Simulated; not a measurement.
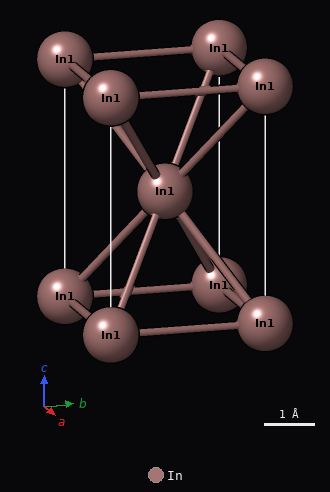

The input geometry of run A (ball-and-stick view of the cell 2 times as large as that of the calculation, set on its symmetry axes, seen slightly off an axis; atoms are numbered from 1 in the order of the input).

## Mending a geometry relaxation on In

System: In (I4/mmm, 1 atom in the cell).
Method of run A: DFT, PBEsol, plane waves, PAW, no spin polarisation.

The structure derives from an entry of the Crystallography Open Database. Some settings of this run were made unusual or wrong on purpose. Text and figures count atoms from 1; the logs count them from 0 in places.

## The input, run A
```yaml
crystal:
  lattice:
    - [-1.62547, 1.62547, 2.4737]
    - [1.62547, -1.62547, 2.4737]
    - [1.62547, 1.62547, -2.4737]
  atoms:
    - { symbol: In, position: [0.0, 0.0, 0.0] }
hamiltonian:
  xc: pbesol
  pseudopotentials: { kind: paw }
kpoints:
  mp_grid: { grid: [11, 10, 12] }
scf:
  occupations: { method: fermi_dirac, width: 0.05 }
  max_iter: 50
output:
  forces: true
  stress: true
  eigenvalues: true
relax:
  f_tol: 0.01
  max_steps: 40
  cell: { stress_tol: 0.05 }
```

Launched with:
```bash
dft run input.yaml --threads 2 --pin off --max-ram 5632MiB --backend cpu --events-out ev --progress --plain --runs-dir out
```

Hardware: 2 threads of Intel Xeon (Granite Rapids), 192 GiB of memory available, shared host.

## Output, shortened to warnings, some set-up lines, iterations and results (run A)
```
Warning: crystal.symmetry: narrowed to the stabiliser of the k-point mesh — unitary ops 16 → 2; excluded 14 operations that carry a point of the 11×10×12 mesh (shift [0, 0, 0]) off the mesh (the run samples exactly the mesh kpoints.mp_grid names, as under crystal.symmetry.detect: false, and its converged state has the mesh's symmetry, not the crystal's; ε∞, the Born charges and the force …
Basis set: ecut = 420 eV, 533 PW (Γ), exchange–correlation on 48×48×48 points (8 copies of the dense FFT grid, shifted against one another)
Symmetry: 2 space group operations
k-points: 662 of 1320
Initial density: superposition of atomic densities (neutral atoms: chi_scale 0, normalization atom), corrected by the library's trained network
[...]
SCF iter   1: F=—  HF=-5525.414982 eV  |F-HF|=—  |Δ(HF+E_count)|=         —  Δρ=3.05e-3  dr2=2.44e-3  ethr=1.77e-3  ⟨swp⟩=5.3  Hψ=43697  notcnv=0
SCF iter   2: F=—  HF=-5525.413286 eV  |F-HF|=—  |Δ(HF+E_count)|=   1.70e-3  Δρ=1.24e-3  dr2=5.32e-4  ethr=1.88e-5  ⟨swp⟩=1.8  Hψ=15201  notcnv=0  defer=1
SCF iter   3: F=—  HF=-5525.413072 eV  |F-HF|=—  |Δ(HF+E_count)|=   2.15e-4  Δρ=3.80e-4  dr2=1.85e-5  ethr=4.09e-6  ⟨swp⟩=2.0  Hψ=11316  notcnv=0  defer=1
SCF iter   4: F=—  HF=-5525.413067 eV  |F-HF|=—  |Δ(HF+E_count)|=   5.28e-6  Δρ=8.29e-5  dr2=1.55e-6  ethr=1.42e-7  ⟨swp⟩=2.0  Hψ=10858  notcnv=0  defer=1
SCF iter   5: F=-5525.413066 eV  HF=-5525.413066 eV  |F-HF|=1.12e-8  |Δ(HF+E_count)|=   7.70e-7  Δρ=6.90e-6  dr2=1.58e-8  ethr=1.19e-8  ⟨swp⟩=2.1  Hψ=11071  notcnv=0  defer=1
[... 21 lines ...]
SCF iter   3: F=—  HF=-5525.417006 eV  |F-HF|=—  |Δ(HF+E_count)|=   1.88e-8  Δρ=5.49e-6  dr2=1.21e-9  ethr=1.80e-10  ⟨swp⟩=2.1  Hψ=9088  notcnv=0
SCF iter   4: F=—  HF=-5525.417006 eV  |F-HF|=—  |Δ(HF+E_count)|=   1.39e-9  Δρ=5.94e-7  dr2=3.04e-11  ethr=9.32e-12  ⟨swp⟩=2.0  Hψ=11432  notcnv=0
SCF iter   5: F=-5525.417006 eV  HF=-5525.417006 eV  |F-HF|=1.82e-12  |Δ(HF+E_count)|=  1.82e-11  Δρ=2.03e-8  dr2=3.86e-14  ethr=1.00e-12  ⟨swp⟩=5.2  Hψ=24662  notcnv=0
SCF 5 converged in 5 iterations: F = -5525.417006 eV  dr2 = 3.86e-14
relax step   5: F+E_penalty+E_count = -5525.41700563 eV  Δ(F+E_penalty+E_count) = +1.560e-4 eV  max|allowed force component| = 0.000e0 eV/Å  Δτ_max = 0.0000 Å  P = +0.008 GPa …
basis re-selected at this cell: Δ(F+E_penalty+E_count) = +1.560e-4 eV, ΔP = -0.001 GPa vs the last step (what re-selecting the basis moved, of the pressure what is left beyond the Pulay correction that the steps carried, after the strain that the cell walked since its last selection, with what the …
SCF converged after 5 iterations
Free energy (F): -5525.417006 eV
Harris-Foulkes:  -5525.417006 eV  (|F-HF|=1.82e-12)
Internal energy: -5525.414372 eV  (E = F + TS)
E sigma→0 (E₀):  -5525.415689 eV
Entropy (-TS):   -0.002634 eV (-2.634 meV/atom)
Fermi energy:    10.435619 eV
--- Per-component energies (eV) ---
  E_band       = -20.475438
  E_kinetic    = 241.899822
  E_local      = -1060.208029  (includes V_loc(G=0)·N_el)
  E_nonlocal   = 367.390328
  E_hartree    = 414.862938
  E_xc         = -214.249291
  E_vxc        = -100.679716  (∫ρ·V_xc dr)
  E_paw        = -4081.405560  (= ΣΔE_a)
  E_vpaw       = -298.603741  (= ΣTr[D̂ρ^β])
  E_aug_tail   = 0.000025  (compensation charges beyond the density's cutoff)
  E_ewald      = -1193.940507
  E_core_change = 0.235902  (= ΣΔE_core)
  E_smearing   = -0.002634  (= −TS)
  E_closure    = 0.000000  (closes the sum)
  Σ components = -5525.417006   (vs F -5525.417006, Δ=0.00e0)
--- Forces (eV/Å), atoms counted from 1 ---
  atom   1  In     0.00000000     0.00000000     0.00000000
  max |Σ_I F_I| component: 0.00e0 eV/Å
--- Stress (GPa, compression-positive) ---
        0.012172       0.009374       0.008043
        0.009374       0.036117       0.013126
        0.008043       0.013126      -0.023147
  P = ⅓ Tr σ = 0.0084 GPa (0.084 kbar)
--- Relaxed structure (4 steps of the walk, 4 accepted, 1 SCFs on fresh bases) ---
  F+E_penalty+E_count = -5525.41700563 eV   max|allowed force component| = 0.000e0 eV/Å   (the final SCF, on the basis selected at the relaxed cell)
  cell:  # Å, volume = 25.4929 Å³
    - [-1.6143406373869524, 1.588708970939368, 2.4549998050270854]
    - [1.5993709748350113, -1.582574246612979, 2.4411320976498287]
    - [1.649111058216385, 1.6173446674424117, -2.450968673381851]
  atoms:
    - { symbol: In, position: [0.0, 0.0, 0.0] }
```

What should be changed in this input?

The input was spoiled on purpose: a mesh that breaks the symmetry (`kpoints.mp_grid.grid`). The mesh lacks the symmetry of the lattice, so spurious forces and shear stress can appear. The program still converged, but the numbers can't be taken as results for the intended system. Warnings of the run: the k-point mesh lowers the symmetry that the run can use.

A run of the same system that converges differs from this input as follows (lines with − go, lines with + come):
```diff
-  mp_grid: { grid: [11, 10, 12] }
+  mp_grid: { grid: [11, 11, 11] }
-  max_iter: 50
```

## Output, shortened to warnings, some set-up lines, iterations and results (run B)
```
Basis set: ecut = 420 eV, 533 PW (Γ), exchange–correlation on 48×48×48 points (8 copies of the dense FFT grid, shifted against one another)
Symmetry: 16 space group operations
k-points: 126 of 1331
Initial density: superposition of atomic densities (neutral atoms: chi_scale 0, normalization atom), corrected by the library's trained network
[...]
SCF iter   1: F=—  HF=-5525.407665 eV  |F-HF|=—  |Δ(HF+E_count)|=         —  Δρ=3.06e-3  dr2=2.36e-3  ethr=1.77e-3  ⟨swp⟩=5.3  Hψ=8286  notcnv=0
SCF iter   2: F=—  HF=-5525.406017 eV  |F-HF|=—  |Δ(HF+E_count)|=   1.65e-3  Δρ=1.24e-3  dr2=5.01e-4  ethr=1.81e-5  ⟨swp⟩=1.9  Hψ=2878  notcnv=0  defer=1
SCF iter   3: F=—  HF=-5525.405810 eV  |F-HF|=—  |Δ(HF+E_count)|=   2.07e-4  Δρ=3.66e-4  dr2=1.67e-5  ethr=3.85e-6  ⟨swp⟩=2.0  Hψ=2142  notcnv=0  defer=3
SCF iter   4: F=—  HF=-5525.405803 eV  |F-HF|=—  |Δ(HF+E_count)|=   6.41e-6  Δρ=7.87e-5  dr2=1.43e-6  ethr=1.28e-7  ⟨swp⟩=2.0  Hψ=2098  notcnv=0  defer=2
SCF iter   5: F=-5525.405803 eV  HF=-5525.405803 eV  |F-HF|=6.13e-9  |Δ(HF+E_count)|=   6.94e-7  Δρ=5.73e-6  dr2=1.21e-8  ethr=1.10e-8  ⟨swp⟩=2.0  Hψ=2078  notcnv=0  defer=3
[... 57 lines ...]
SCF iter   3: F=—  HF=-5525.409341 eV  |F-HF|=—  |Δ(HF+E_count)|=   2.65e-8  Δρ=4.90e-6  dr2=1.21e-9  ethr=1.89e-10  ⟨swp⟩=2.4  Hψ=1797  notcnv=0
SCF iter   4: F=—  HF=-5525.409341 eV  |F-HF|=—  |Δ(HF+E_count)|=   1.11e-9  Δρ=5.95e-7  dr2=2.82e-11  ethr=9.34e-12  ⟨swp⟩=2.0  Hψ=2168  notcnv=0
SCF iter   5: F=-5525.409341 eV  HF=-5525.409341 eV  |F-HF|=9.09e-13  |Δ(HF+E_count)|=  2.73e-11  Δρ=2.38e-8  dr2=7.08e-14  ethr=1.00e-12  ⟨swp⟩=5.4  Hψ=5077  notcnv=0
SCF 10 converged in 5 iterations: F = -5525.409341 eV  dr2 = 7.08e-14
relax step  10: F+E_penalty+E_count = -5525.40934064 eV  Δ(F+E_penalty+E_count) = +1.380e-4 eV  max|allowed force component| = 0.000e0 eV/Å  Δτ_max = 0.0000 Å  P = -0.008 GPa …
basis re-selected at this cell: Δ(F+E_penalty+E_count) = +1.380e-4 eV, ΔP = -0.001 GPa vs the last step (what re-selecting the basis moved, of the pressure what is left beyond the Pulay correction that the steps carried, after the strain that the cell walked since its last selection, with what the …
SCF converged after 5 iterations
Free energy (F): -5525.409341 eV
Harris-Foulkes:  -5525.409341 eV  (|F-HF|=9.09e-13)
Internal energy: -5525.404988 eV  (E = F + TS)
E sigma→0 (E₀):  -5525.407164 eV
Entropy (-TS):   -0.004352 eV (-4.352 meV/atom)
Fermi energy:    10.441050 eV
--- Per-component energies (eV) ---
  E_band       = -20.713603
  E_kinetic    = 241.879036
  E_local      = -1061.009128  (includes V_loc(G=0)·N_el)
  E_nonlocal   = 367.391949
  E_hartree    = 415.135766
  E_xc         = -214.241730
  E_vxc        = -100.667726  (∫ρ·V_xc dr)
  E_paw        = -4081.391235  (= ΣΔE_a)
  E_vpaw       = -298.579294  (= ΣTr[D̂ρ^β])
  E_aug_tail   = 0.000025  (compensation charges beyond the density's cutoff)
  E_ewald      = -1193.405574
  E_core_change = 0.235902  (= ΣΔE_core)
  E_smearing   = -0.004352  (= −TS)
  E_closure    = 0.000000  (closes the sum)
  Σ components = -5525.409341   (vs F -5525.409341, Δ=0.00e0)
--- Forces (eV/Å), atoms counted from 1 ---
  atom   1  In    -0.00000000    -0.00000000    -0.00000000
  max |Σ_I F_I| component: 8.63e-32 eV/Å
--- Stress (GPa, compression-positive) ---
        0.006530      -0.000000      -0.000000
       -0.000000       0.006530       0.000000
       -0.000000       0.000000      -0.036954
  P = ⅓ Tr σ = -0.0080 GPa (-0.080 kbar)
--- Relaxed structure (9 steps of the walk, 6 accepted, 1 SCFs on fresh bases) ---
  F+E_penalty+E_count = -5525.40934064 eV   max|allowed force component| = 0.000e0 eV/Å   (the final SCF, on the basis selected at the relaxed cell)
  cell:  # Å, volume = 25.5352 Å³
    - [-1.6307793215193516, 1.6307793215193516, 2.4004324196536424]
    - [1.6307793215193516, -1.6307793215193516, 2.4004324196536424]
    - [1.6307793215193516, 1.6307793215193516, -2.4004324196536424]
  atoms:
    - { symbol: In, position: [0.0, 0.0, 0.0] }
```

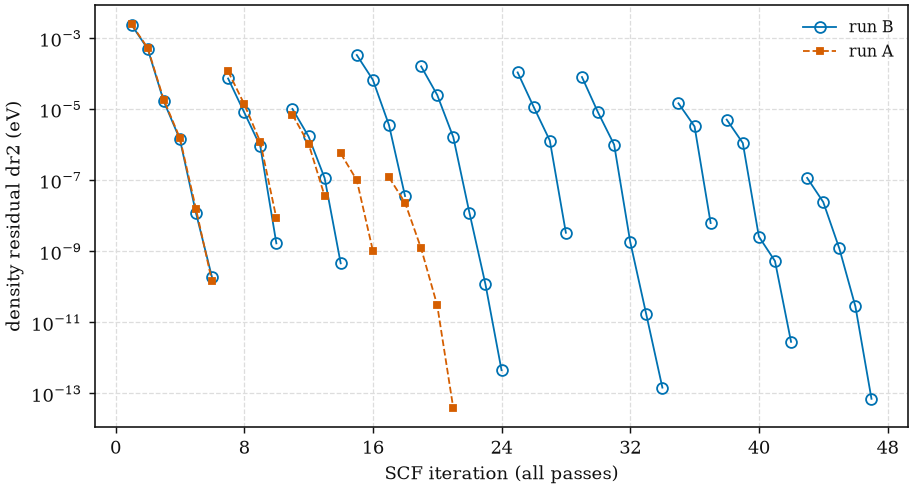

Convergence of the two runs: density residual dr2 against the SCF iteration. A break in a curve parts two SCF passes. Run B takes 47 iterations in all, and run A takes 21.

## The two runs side by side

| quantity | run A | run B |
| --- | --- | --- |
| outcome | converged | converged |
| free energy per atom (eV) | −5525.4170 | −5525.4093 |
| energy per atom, smearing taken to zero (eV) | −5525.4157 | −5525.4072 |
| gap on the mesh (eV) | 0.00 | 0.00 |
| pressure (GPa) | 0.01 | −0.01 |
| volume per atom (Å³) | 25.49 | 25.54 |
| largest force (eV/Å) | 0.000 | 0.000 |
| SCF iterations | 21 | 47 |
| irreducible k-points | 662 | 126 |
| wall time (shared host) | 15 s | 6.3 s |

The free energy of run B is 7.7 meV per atom higher, which comes mainly from the change of mesh; a solver setting shouldn't move a converged energy. The volume per atom goes from 25.49 to 25.54 Å³. The SCF takes 47 iterations over all geometry steps against 21. The irreducible k-points go from 662 to 126. On the same kind of shared host run B took about 0.42 times as long.
